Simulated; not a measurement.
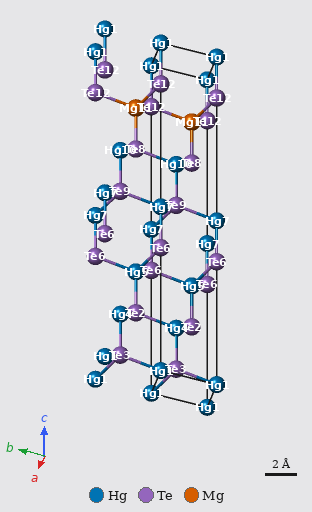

Starting structure of solid MgHg$_{5}$Te$_{6}$ (set up in P3m1). The picture is a ball-and-stick view of the cell of the calculation, repeated 1 × 2 × 1 with one cell outlined, seen from a free direction.

Case: superlattice of 5 and 1 planes along [1 1 1].

Computed with DFT PBE, scalar-relativistic, plane waves, PAW.

The input:
```yaml
crystal:
  lattice:
    - [4.6874873639, 0.0, 0.0]
    - [-2.3437436819, 4.059483137, 0.0]
    - [0.0, 0.0, 22.9639044344]
  atoms:
    - { symbol: Hg, position: [0.0, 0.0, 0.0] }
    - { symbol: Te, position: [0.6666666667, 0.3333333333, 0.2083333333] }
    - { symbol: Te, position: [0.3333333333, 0.6666666667, 0.0416666667] }
    - { symbol: Hg, position: [0.3333333333, 0.6666666667, 0.1666666667] }
    - { symbol: Hg, position: [0.6666666667, 0.3333333333, 0.3333333333] }
    - { symbol: Te, position: [0.0, 0.0, 0.375] }
    - { symbol: Hg, position: [0.0, 0.0, 0.5] }
    - { symbol: Te, position: [0.6666666667, 0.3333333333, 0.7083333333] }
    - { symbol: Te, position: [0.3333333333, 0.6666666667, 0.5416666667] }
    - { symbol: Hg, position: [0.3333333333, 0.6666666667, 0.6666666667] }
    - { symbol: Mg, position: [0.6666666667, 0.3333333333, 0.8333333333] }
    - { symbol: Te, position: [0.0, 0.0, 0.875] }
basis:
  ecutwfc: 420
kpoints:
  mp_grid: { grid: [12, 12, 2] }
hamiltonian:
  xc: pbe
scf:
  occupations: { method: gaussian, width: 0.1 }
output:
  forces: true
  stress: true
  eigenvalues: true
  populations: true
relax:
  adjacent_minimum: "off"
  f_tol: 0.01
  max_steps: 45
  cell: { stress_tol: 0.05 }
```

Run as
```bash
dft run input.yaml --threads 2 --pin off --max-ram 5120MiB --backend cpu --events-out ev --progress --plain --runs-dir out
```

### What does the optimiser find from here?

The atom that moves furthest relative to the cell is Te12 (0.089 Å along −c). Largest moves by element: Te 0.089 Å, Hg 0.058 Å, Mg 0.026 Å. The drawn cell changes as follows: a = b 4.687 → 4.692 Å (+0.1 %), c 22.964 → 22.903 Å (−0.3 %); the volume changes by −0.1 %. Near-neighbour distances that change, for instance: Te8–Mg11 2.870 → 2.831 Å, Mg11–Te12 2.870 → 2.836 Å, Hg1–Te12 2.870 → 2.894 Å, Hg1–Te3 2.870 → 2.878 Å. Bond angles that change, for instance: Hg1–Te12–Mg11 109.5° → 107.2°, Te8–Mg11–Te12 109.5° → 107.2°, Te12–Mg11–Te12 109.5° → 111.6°. The space group stays P3m1 (No. 156). Over 3 accepted moves (4 points after the start) the energy falls by 19.8 meV per cell of the calculation. The largest force component goes from 0.32 to 0.0021 eV/Å. The pressure goes from 0.01 to 0.00 GPa. The SCF was repeated once at an unchanged geometry on a basis and grid sized afresh for the cell, which shifted the energy by less than 0.05 meV per cell of the calculation at most. Cost: 10 min on 2 threads of Arm Neoverse V2 (shared host), peak memory 1.8 GiB.

After the run, drawn alike:

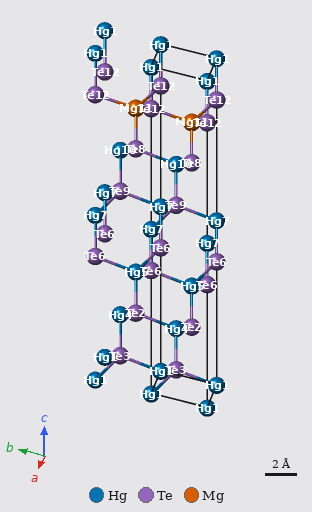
